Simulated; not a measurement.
# SnO: single-point calculation

The run: single-point calculation of SnO (P4/nmm, 8 atoms in the cell). Method and program: DFT LDA, scalar-relativistic, plane waves, PAW, no spin polarisation.

The structure derives from an entry of the Crystallography Open Database. It belongs to a series of runs on one base structure; here: the crystal opened by +6.00 A across the cut. Figures and captions count atoms from 1; the log counts them from 0 in places.

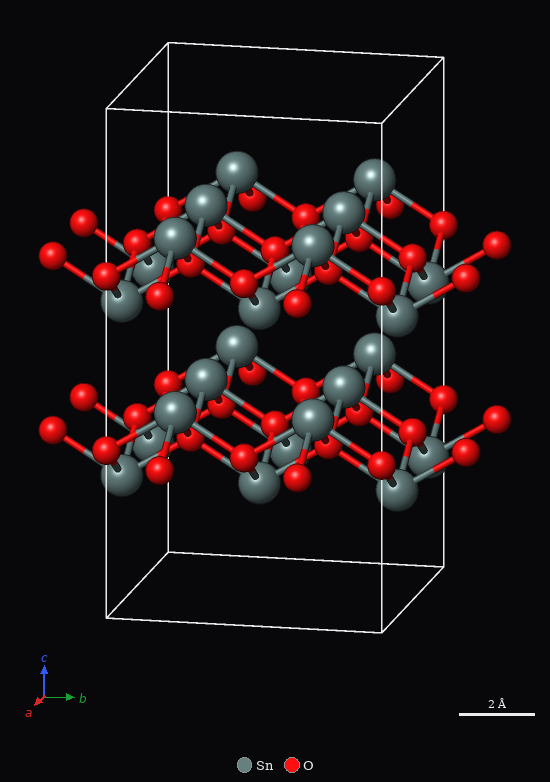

Figure 1. The input geometry (ball-and-stick view of the 2 × 2 repeat of the cell, with the vacuum cut short, seen slightly off an axis; bonded neighbours outside the cell are drawn too). An atom can appear more than once, as a periodic image.

**Input**
```yaml
crystal:
  lattice:
    - [-3.802, 0.0, 0.0]
    - [0.0, -3.802, 0.0]
    - [0.0, 0.0, 15.672]
  atoms:
    - { symbol: Sn, position: [0.0, 0.5, 0.5364590352] }
    - { symbol: Sn, position: [0.0, 0.5, 0.2278832312] }
    - { symbol: Sn, position: [0.5, 0.0, 0.0806925727] }
    - { symbol: Sn, position: [0.5, 0.0, 0.3892683767] }
    - { symbol: O, position: [0.0, 0.0, 0.462863706] }
    - { symbol: O, position: [0.0, 0.0, 0.154287902] }
    - { symbol: O, position: [0.5, 0.5, 0.462863706] }
    - { symbol: O, position: [0.5, 0.5, 0.154287902] }
basis:
  ecutwfc: 420
kpoints:
  mp_grid: { grid: [9, 9, 4] }
hamiltonian:
  xc: lda
scf:
  occupations: { method: gaussian, width: 0.03 }
output:
  forces: true
  stress: true
  eigenvalues: true
  write_density: true
  write_potential: true
  elf: true
  volumetric_format: npy
```

Command:
```bash
dft run input.yaml --threads 2 --pin off --max-ram 5120MiB --backend cpu --events-out ev --progress --plain --runs-dir out
```

**What the program printed**
```
Engine: dft, aarch64-unknown-linux-gnu
Pseudopotentials: kind: paw
Pseudopotential: Sn, paw, valence charge 14, recommended cutoff 420 eV (normal), Sn.paw
Pseudopotential: O, paw, valence charge 6, recommended cutoff 420 eV (normal), O.paw
Functional definition: SPW92
  exchange = slater_x
  correlation = pw_c
Crystal: 8 atoms, lattice volume = 226.542 Å³
Basis set: ecut = 420 eV, 4405 PW (Γ)
Bands: 48, of which v1, the nominal top of the filled ones, is band 40 counted from 1 (39 counted from 0)
Symmetry: 16 space group operations
Space group: P4/nmm (ITA 129), of the structure as read, at distance tolerance 6.1e-5 Å
k-points: 45 of 324
Non-local potential: Sn, projectors of the file, l = 0: 2, l = 1: 2, l = 2: 2, l = 3: 2
Non-local potential: O, projectors of the file, l = 0: 2, l = 1: 2, l = 2: 1
PAW form: soft (Blöchl's): semilocal exchange-correlation on the pseudo side does not see the compensation charge
PAW frozen core: Sn, regenerated for the run's functional, and the local potential with it (the file was generated under x = pbe(κ = 0.804, μ = 0.2195149727645171), c = pbe(β = 0.06672455060314922))
PAW frozen core: O, regenerated for the run's functional, and the local potential with it (the file was generated under x = pbe(κ = 0.804, μ = 0.2195149727645171), c = pbe(β = 0.06672455060314922))
PAW one-centre angular grid: Sn, 590 points (default); XC on 64 Gauss nodes
PAW one-centre angular grid: O, 110 points (default); XC on 64 Gauss nodes
Initial density: superposition of atomic densities (neutral atoms: chi_scale 0, normalization atom), corrected by the library's trained network
Initial wavefunctions: pseudopotential atomic-orbital guess
Functional: x = slater, c = lda
SCF iter   1: F=—  HF=-25739.233890 eV  |F-HF|=—  |Δ(HF+E_count)|=         —  Δρ=1.20e-2  dr2=2.73e-1  ethr=1.77e-3  ⟨swp⟩=7.3  Hψ=8810  notcnv=0  defer=1
preconditioner: auto → Resta (q_TF=auto, 2.294 Å⁻¹)  ε∞=2.6  [insulator: Δε(μ)=1.172 eV  Ē_g=17.652 eV  σ=0.030 eV  W_gap=1.00  n_scr=38 (ndim 8)  ℏωp=22.1 eV  f_vac=0.364  D(μ)=0.00/eV (n_scr^D=0)  ε∞_Penn≈2.6  vacuum switching on, ρ_ref=2.3e-2 e/Å³]
SCF iter   2: F=—  HF=-25739.181785 eV  |F-HF|=—  |Δ(HF+E_count)|=   5.21e-2  Δρ=5.98e-3  dr2=7.25e-2  ethr=3.41e-4  ⟨swp⟩=2.7  Hψ=3732  notcnv=0  defer=119
SCF iter   3: F=—  HF=-25739.166235 eV  |F-HF|=—  |Δ(HF+E_count)|=   1.56e-2  Δρ=1.74e-3  dr2=4.80e-3  ethr=9.07e-5  ⟨swp⟩=2.2  Hψ=3075  notcnv=0  defer=119
SCF iter   4: F=—  HF=-25739.165616 eV  |F-HF|=—  |Δ(HF+E_count)|=   6.19e-4  Δρ=3.35e-4  dr2=1.83e-4  ethr=6.00e-6  ⟨swp⟩=2.6  Hψ=4046  notcnv=0  defer=119
SCF iter   5: F=—  HF=-25739.165645 eV  |F-HF|=—  |Δ(HF+E_count)|=   2.84e-5  Δρ=6.80e-5  dr2=1.46e-5  ethr=2.29e-7  ⟨swp⟩=2.1  Hψ=2928  notcnv=0  defer=119
SCF iter   6: F=—  HF=-25739.165533 eV  |F-HF|=—  |Δ(HF+E_count)|=   1.12e-4  Δρ=1.83e-5  dr2=1.71e-6  ethr=1.83e-8  ⟨swp⟩=2.7  Hψ=4053  notcnv=0  defer=119
SCF iter   7: F=—  HF=-25739.165533 eV  |F-HF|=—  |Δ(HF+E_count)|=   4.31e-8  Δρ=7.56e-6  dr2=2.16e-7  ethr=2.14e-9  ⟨swp⟩=3.0  Hψ=4267  notcnv=0  defer=119
SCF iter   8: F=-25739.165533 eV  HF=-25739.165533 eV  |F-HF|=4.14e-9  |Δ(HF+E_count)|=   5.87e-9  Δρ=1.85e-6  dr2=1.28e-8  ethr=1.25e-10  ⟨swp⟩=17.6  Hψ=17579  notcnv=0
SCF 1 converged in 8 iterations: F = -25739.165533 eV  dr2 = 1.28e-8
  greatest PAW one-centre occupation: 0.995 electrons in one spin orbital (limit 2), on the Sn atom at site 2 (counted from 0), in its partial waves of l = 2
SCF converged after 8 iterations
Free energy (F): -25739.165533 eV
Harris-Foulkes:  -25739.165533 eV  (|F-HF|=4.14e-9)
Internal energy: -25739.165533 eV  (E = F + TS)
E sigma→0 (E₀):  -25739.165533 eV
Fermi energy:    4.492560 eV
--- Per-component energies (eV) ---
  E_band       = -812.122103
  E_kinetic    = 1447.167453
  E_local      = -23560.174224  (includes V_loc(G=0)·N_el)
  E_nonlocal   = 89.009295
  E_hartree    = 11771.720122
  E_xc         = -1805.378205
  E_vxc        = -766.330060  (∫ρ·V_xc dr)
  E_paw        = -16566.792856  (= ΣΔE_a)
  E_vpaw       = -1565.242742  (= ΣTr[D̂ρ^β])
  E_aug_tail   = 0.009833  (compensation charges beyond the density's cutoff)
  E_ewald      = 2883.185770
  E_core_change = 2.087279  (= ΣΔE_core)
  E_smearing   = -0.000000  (= −TS)
  E_closure    = -0.000000  (closes the sum)
  Σ components = -25739.165533   (vs F -25739.165533, Δ=0.00e0)
--- Forces (eV/Å), atoms counted from 1 ---
  atom   1  Sn     0.00000000     0.00000000    -0.23591851
  atom   2  Sn     0.00000000     0.00000000    -0.15196849
  atom   3  Sn     0.00000000     0.00000000     0.23591851
  atom   4  Sn     0.00000000     0.00000000     0.15196849
  atom   5  O      0.00000000     0.00000000    -0.02666985
  atom   6  O      0.00000000     0.00000000     0.02666985
  atom   7  O      0.00000000     0.00000000    -0.02666985
  atom   8  O      0.00000000     0.00000000     0.02666985
  max |Σ_I F_I| component: 1.94e-16 eV/Å
--- Stress (GPa, compression-positive) ---
       -1.943454       0.000000       0.000000
        0.000000      -1.943454       0.000000
        0.000000       0.000000      -1.106460
  P = ⅓ Tr σ = -1.6645 GPa (-16.645 kbar)
--- Band table (eV; the first three rows and the last of 45) ---
  k-point 0: bands = ["-17.5247", "-17.5152", "-17.1102", "-17.1019", "-17.0940", "-17.0940", "-17.0707", "-17.0707", "-17.0514", "-17.0435", "-17.0374", "-17.0210", "-16.9958", "-16.9921", "-16.9830", "-16.9821", "-16.9821", "-16.9803", "-16.9699", "-16.9699", "-15.6620", "-15.6416", "-12.8866", "-12.8862", "-4.6189", "-3.8034", "-1.9509", "-1.9509", "-1.8916", "-1.8916", "-1.5045", "0.1402", "0.8052", "0.8396", "1.1504", "1.1504", "1.1597", "1.1597", "2.6326", "3.8302", "5.8852", "5.9729", "6.1841", "7.6494", "7.6494", "8.4114", "8.4814", "9.0475"]
  k-point 1: bands = ["-17.5247", "-17.5152", "-17.1102", "-17.1019", "-17.0940", "-17.0940", "-17.0707", "-17.0707", "-17.0514", "-17.0435", "-17.0374", "-17.0210", "-16.9958", "-16.9921", "-16.9830", "-16.9821", "-16.9821", "-16.9803", "-16.9700", "-16.9700", "-15.6620", "-15.6416", "-12.8866", "-12.8862", "-4.6189", "-3.8034", "-1.9509", "-1.9509", "-1.8917", "-1.8917", "-1.5043", "0.1395", "0.8050", "0.8391", "1.1504", "1.1504", "1.1597", "1.1597", "2.6356", "3.8260", "5.8860", "5.9329", "6.2388", "7.6495", "7.6495", "8.3798", "8.4562", "9.0472"]
  k-point 2: bands = ["-17.5247", "-17.5152", "-17.1102", "-17.1019", "-17.0940", "-17.0940", "-17.0707", "-17.0707", "-17.0514", "-17.0435", "-17.0374", "-17.0210", "-16.9958", "-16.9921", "-16.9830", "-16.9821", "-16.9821", "-16.9803", "-16.9700", "-16.9700", "-15.6620", "-15.6416", "-12.8866", "-12.8862", "-4.6189", "-3.8036", "-1.9510", "-1.9510", "-1.8918", "-1.8918", "-1.5040", "0.1388", "0.8046", "0.8389", "1.1504", "1.1504", "1.1597", "1.1597", "2.6387", "3.8214", "5.8893", "5.9010", "6.2833", "7.6495", "7.6495", "8.3355", "8.4476", "9.0470"]
  k-point 44: bands = ["-17.4645", "-17.4554", "-17.4495", "-17.4405", "-17.0791", "-17.0779", "-17.0507", "-17.0499", "-17.0492", "-17.0482", "-17.0186", "-17.0182", "-16.9824", "-16.9813", "-16.9715", "-16.9705", "-16.9602", "-16.9578", "-16.9358", "-16.9358", "-13.9129", "-13.8894", "-13.8235", "-13.8013", "-4.8088", "-4.7621", "-4.7212", "-4.6661", "-1.3134", "-1.1355", "-1.0296", "-0.9023", "1.6621", "1.6777", "1.8197", "1.8200", "1.8908", "1.9090", "2.3769", "2.5051", "5.1179", "5.1840", "6.6711", "6.8861", "7.7348", "7.8157", "8.8963", "9.1833"]
```

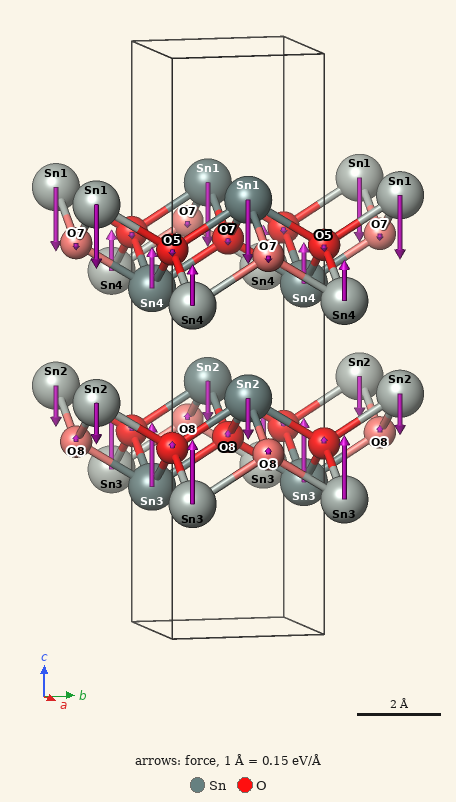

Figure 2. Forces on the atoms as pink arrows (ball-and-stick view of the cell of the calculation, with the vacuum cut short, seen slightly off an axis; neighbours outside the cell are drawn fainter; atoms are numbered from 1 in the order of the input). The largest act on Sn1, Sn3 (0.24 eV/Å); Sn2, Sn4 (0.15 eV/Å). The geometry is not a stationary point of this energy.

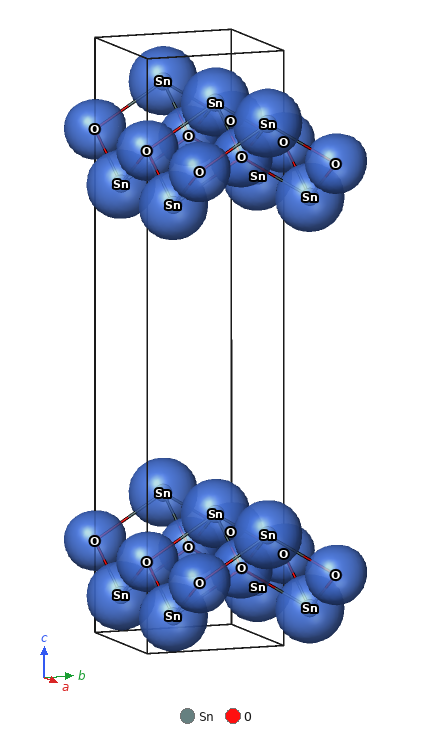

Figure 3. Isosurface of the valence pseudo-density at 0.8 e/Å³ (blue), seen slightly off an axis. Sticks mark near contacts. The outline is the cell set on symmetry axes. At this value the density breaks into separate islands; it holds about 70 % of the electrons treated as valence (semicore included). It is pinched off along the Sn–O (2.22 Å) contacts. On the grid the lowest density along these lines, outside the cores, is 0.48 e/Å³ (Sn–O, 2.22 Å). The plotted fields are those of the smooth pseudo-waves, so they aren't physical inside the PAW spheres.

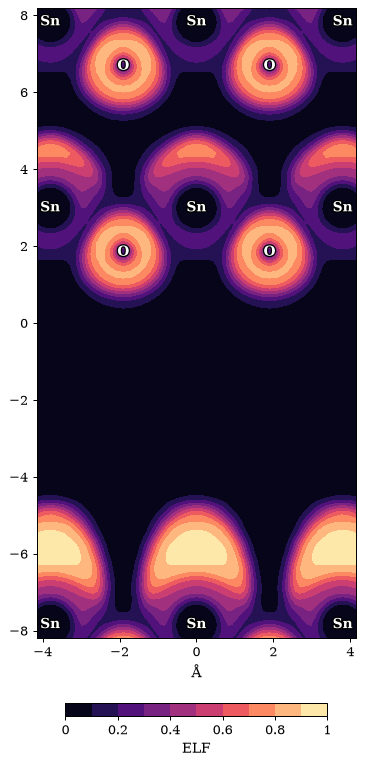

Figure 4. Electron localisation function on the (010) plane of the conventional cell. The section cuts through Sn and O sites. Sn–O (2.22 Å): the ELF is about 0.20 at the midpoint.

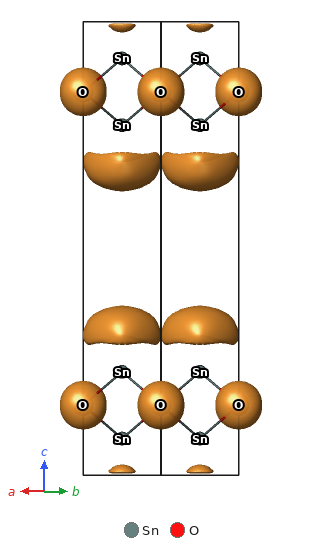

Figure 5. Isosurface of the electron localisation function at 0.7 (orange), seen along [110]. Only the valence region is drawn (cores and ρ < 0.01 e/Å³ removed). Sticks mark near contacts. The outline is the cell set on symmetry axes. Along the contacts the grid gives the following. Sn–O (2.22 Å): the ELF is about 0.20 at the midpoint.

**Summary**

```json
{"quantity": "outcome", "value": "converged"}
{"quantity": "space group (tolerance 0.01 Å)", "value": "P4/nmm (129)"}
{"quantity": "electrons treated", "value": "80"}
{"quantity": "free energy", "value": "−25739.1655 eV"}
{"quantity": "Fermi energy", "value": "4.493 eV"}
{"quantity": "gap on the k-point mesh", "value": "1.25 eV"}
{"quantity": "pressure", "value": "−1.66 GPa"}
{"quantity": "largest force (length of the vector)", "value": "0.236 eV/Å"}
{"quantity": "hardware", "value": "2 threads of Arm Neoverse V2, 24 GiB of memory available, shared host"}
{"quantity": "wall time", "value": "19 s (CPU time 37 s)"}
{"quantity": "peak memory", "value": "0.62 GiB"}
```
